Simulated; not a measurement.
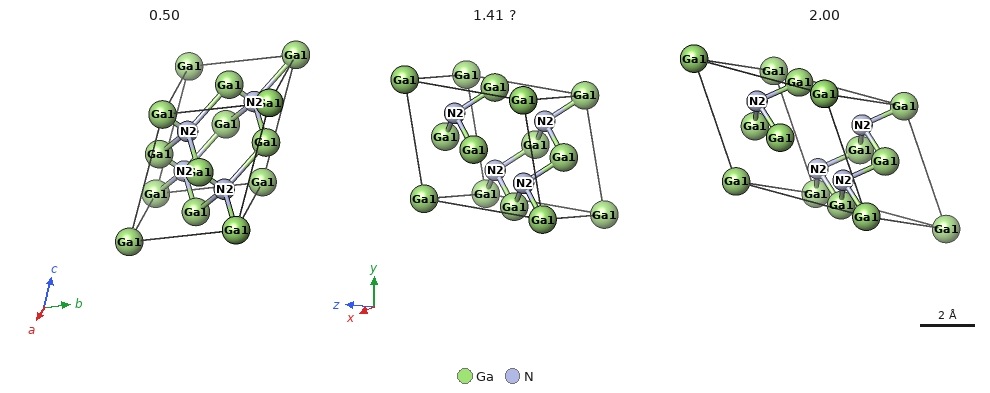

Energy scan for crystalline GaN (F-43m), in which the ratio of the cell's length along [111] to its lengths across, counted as 1 for the reference, is changed at fixed volume (a trigonal path), with the atoms kept at their fractional coordinates. x, y and z are the Cartesian axes of the input. Style: ball-and-stick. Shown: the conventional cell (4 times the calculation's cell), slightly off an axis. Lengths and directions refer to the drawn axes.

All numbers below come from an electronic-structure code, DFT PBE, scalar-relativistic, plane waves, PAW. Settings: plane-wave cutoff 420 eV; k-point mesh 12 × 12 × 12; occupations gaussian; smearing width 0.05 eV; no spin polarisation. Energies (free energies at the smearing named) are counted from the relaxed crystal.

```
axial ratio over its reference value  E − E(ref) (meV/atom)
                                0.50                   6981
                                0.60                   3258
                                0.71                   1284
                                0.85                    254
                                0.93                     48
                                1.00                      0
                                1.08                     49
                                1.20                    257
                                1.41                      ?
                                1.70                   1668
                                2.00                   2397
```

**One row is withheld. What is its energy?**

A straight line between the two neighbours gives 850 meV/atom. A cubic through the four nearest rows (1.08, 1.20, 1.70, 2.00) gives, with Lagrange weights, (−0.5249)(49) + (1.1763)(257) + (0.4396)(1668) + (−0.0910)(2397) = 792 meV/atom. The calculation gives 828 meV/atom, so the cubic is 36 meV/atom too low and the straight line 22 meV/atom too high, as the curve bends upwards here.

The whole profile:

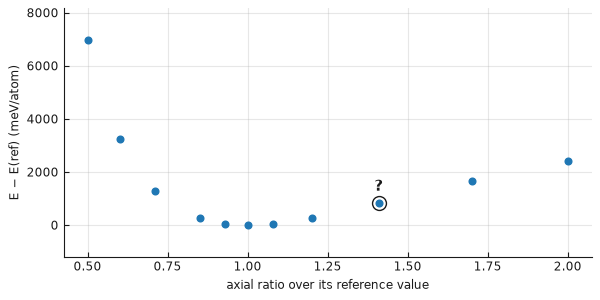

Run times: 11 of the runs behind this (PBE single point; inputs of 2 atoms) needed 1.1 to 3.1 s of wall time each (median 2.9 s), on one thread of Intel Xeon 6975P-C (Granite Rapids). Launch command: `dft run input.yaml --threads 1 --pin off --max-ram 2560MiB --backend cpu --events-out ev --progress --plain --runs-dir out`. The hosts were shared, and the program was a development build.
